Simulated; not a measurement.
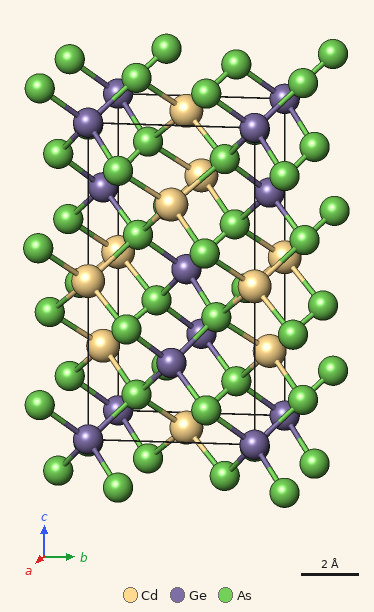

This is solid CdGeAs2 (set up in I-42d). Style: ball-and-stick. Shown: the conventional cell (2 times the calculation's cell), slightly off an axis. Lengths and directions refer to the drawn axes.

Method: DFT PBEsol, scalar-relativistic, plane waves, PAW. Settings: plane-wave cutoff 420 eV; k-point mesh 8 × 8 × 8; occupations gaussian; smearing width 0.01 eV; no spin polarisation.

The variant: The volume is changed by +3.0 %. The cell's shape and the atoms are relaxed at that volume.

Input
```yaml
crystal:
  lattice:
    - [-3.0016553978, 3.0016553978, 5.7079230664]
    - [3.0016553978, -3.0016553978, 5.7079230664]
    - [3.0016553978, 3.0016553978, -5.7079230664]
  atoms:
    - { symbol: Cd, position: [0.25, 0.75, 0.5] }
    - { symbol: Cd, position: [0.5, 0.5, 0.0] }
    - { symbol: Ge, position: [0.0, 0.0, 0.0] }
    - { symbol: Ge, position: [0.75, 0.25, 0.5] }
    - { symbol: As, position: [0.875, 0.3496303593, 0.9746303593] }
    - { symbol: As, position: [0.6503696407, 0.625, 0.5253696407] }
    - { symbol: As, position: [0.375, 0.9003696407, 0.0253696407] }
    - { symbol: As, position: [0.0996303593, 0.125, 0.4746303593] }
basis:
  ecutwfc: 420
kpoints:
  mp_grid: { grid: [8, 8, 8] }
hamiltonian:
  xc: pbesol
scf:
  occupations: { method: gaussian, width: 0.01 }
output:
  forces: true
  stress: true
  eigenvalues: true
relax:
  adjacent_minimum: "off"
  f_tol: 0.01
  max_steps: 30
  cell: { stress_tol: 0.1, fix: [volume] }
```

Command:
```bash
dft run input.yaml --threads 2 --pin off --max-ram 5120MiB --backend cpu --events-out ev --progress --plain --runs-dir out
```

What does the calculation give for the changed structure?

Answer. The volume changes by +3.0 %, with a = b 5.944 → 5.997 Å (+0.9 %), c 11.304 → 11.439 Å (+1.2 %). The atoms keep their places relative to the cell (all moves are under 0.005 Å). Among the bonded contacts that change: As–Cd 2.624 → 2.651 Å, As–Ge 2.447 → 2.470 Å. The space group stays I-42d (No. 122). Energy change: +4.0 meV per atom. Pressure: 0.0 GPa before, −1.7 GPa after.

Wall-clock times with 8 atoms in the input: PBEsol fixed-volume relaxation, 1.9 min; PBEsol single point, 4.6 min. They ran on 2 threads of Arm Neoverse V2. Each time covers all that its run computed. The hosts were shared, so the times are rough. The program was a development build.
